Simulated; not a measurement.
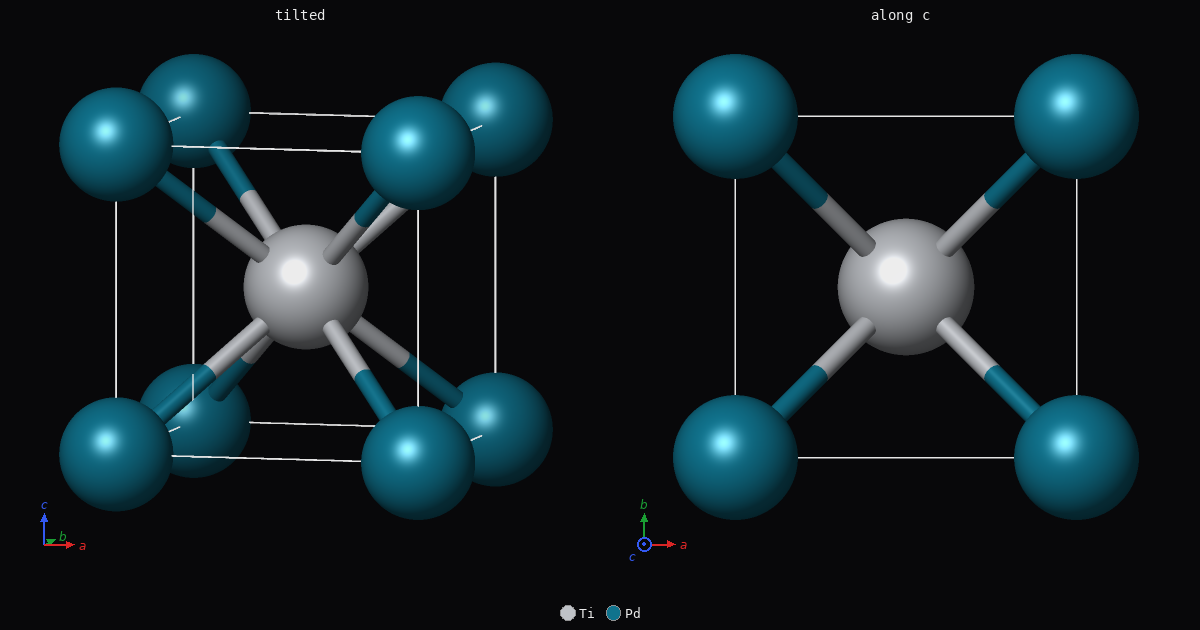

This ball-and-stick model is shown slightly off an axis and along the c axis. Lines trace the edges of the conventional unit cell. Cell: a = 3.18 Å, b = 3.18 Å, c = 3.18 Å, α = 90.00°, β = 90.00°, γ = 90.00°.

It goes back to a structure as deposited in the Crystallography Open Database. Earlier steps of the study may have refined or changed the cell and positions. It was run through an electronic-structure code as a DFT input.

Question: What can be read from this drawing?

Answer: The material is TiPd. It belongs to space group Pm-3m (No. 221) and has a primitive cubic lattice. It belongs to the family called caesium chloride (CsCl, B2) type. The cell holds 2 atoms (1 Ti, 1 Pd), Z = 1. About every Ti there are eight Pd in a cubic arrangement at about 2.8 Å. Around each Pd lie eight Ti in a cubic arrangement at about 2.8 Å. Not all metal-metal contacts are counted. The bonds build a three-dimensional framework.

Setup: unnamed code, DFT LDA, scalar-relativistic, plane waves, PAW; E_cut = 420 eV, k-points on a 14×14×14 grid, Gaussian smearing of 0.1 eV, no spin polarisation.

Question: How large a gap does the method give, if there is one?

Answer: A metal: bands cross the Fermi level.

Question: What net charge does each kind of atom have (Bader)?

Answer: Ti +1.26 e; Pd -1.26 e.

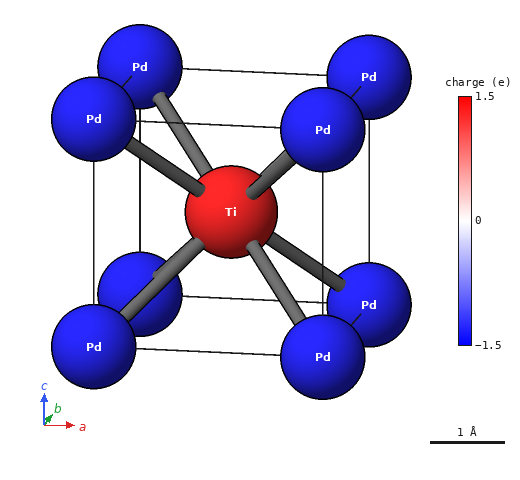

The atoms coloured by those charges. The run's cell of 2 atoms is drawn.

Question: Can this geometry be taken as optimised?

Answer: No. All forces vanish to within 0.01 eV/Å. The pressure is -11.1 GPa, so the cell would contract.

Time and hardware: the LDA single point behind this (2 atoms in its input) took 15 s on one thread of Intel Xeon Platinum 8488C (Sapphire Rapids). Command: `dft run input.yaml --threads 1 --pin off --max-ram 2560MiB --backend cpu --events-out ev --progress --plain --runs-dir out`. The host was shared with other jobs. The program was a development build.
